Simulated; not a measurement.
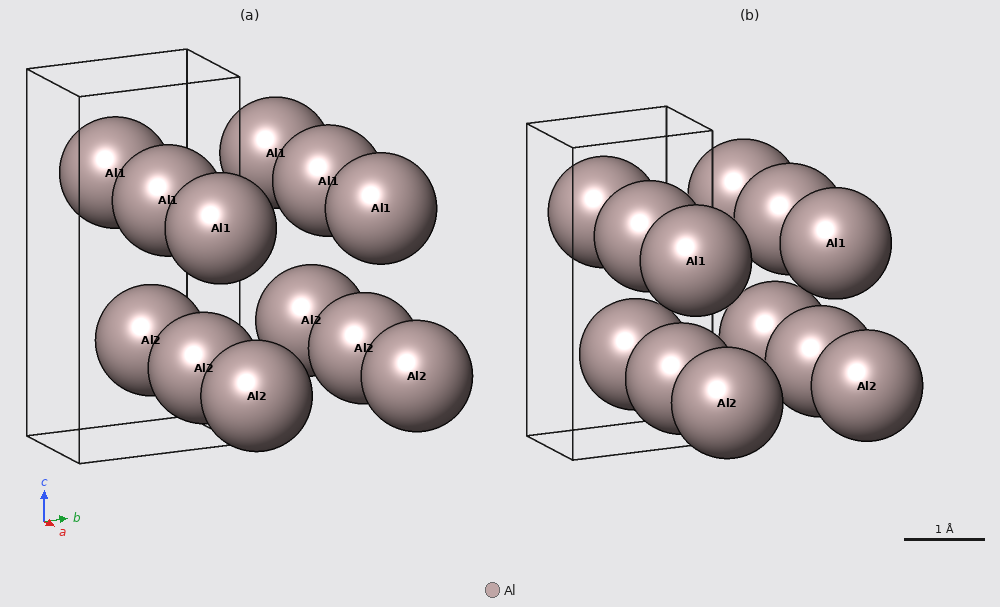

Left: a crystal of Al (set up in P6_3/mmc). Right: the same structure after one change, at the same scale. Style: spheres-only. Shown: the cell of the calculation, repeated 3 × 2 × 1 with one cell outlined, slightly off an axis.

All numbers below come from DFT PBE+D3(BJ), scalar-relativistic, plane waves, PAW. (plane-wave cutoff 420 eV; occupations gaussian; smearing width 0.1 eV; no spin polarisation) The k-mesh is chosen for each cell (18×18×10, 21×21×10).

The crystal is put under a hydrostatic pressure of 90 GPa. Cell and atoms are relaxed at that pressure.

What does the change do?

The energy rises by 1082 meV per atom. (The two runs use different k-meshes.) Pressure: 0.0 GPa before, 90.0 GPa after. It is metallic before and after. Cell: a = b 2.804 → 2.445 Å (−12.8 %), c 4.676 → 3.980 Å (−14.9 %). Volume −35.3 %. No atom moves by more than 0.005 Å relative to the cell. Some distances before and after: Al–Al 2.844 → 2.440 Å, Al–Al 2.804 → 2.445 Å. The space group stays P6_3/mmc (No. 194).

Cost: of two of the runs behind this (inputs of 2 atoms), the shorter needed 12 s of wall time and the longer 28 s, on one thread of Intel Xeon 6975P-C (Granite Rapids), where recorded. For example: PBE+D3(BJ) cell relaxation, 12 s. Some hosts were shared with other jobs. The program was a development build.
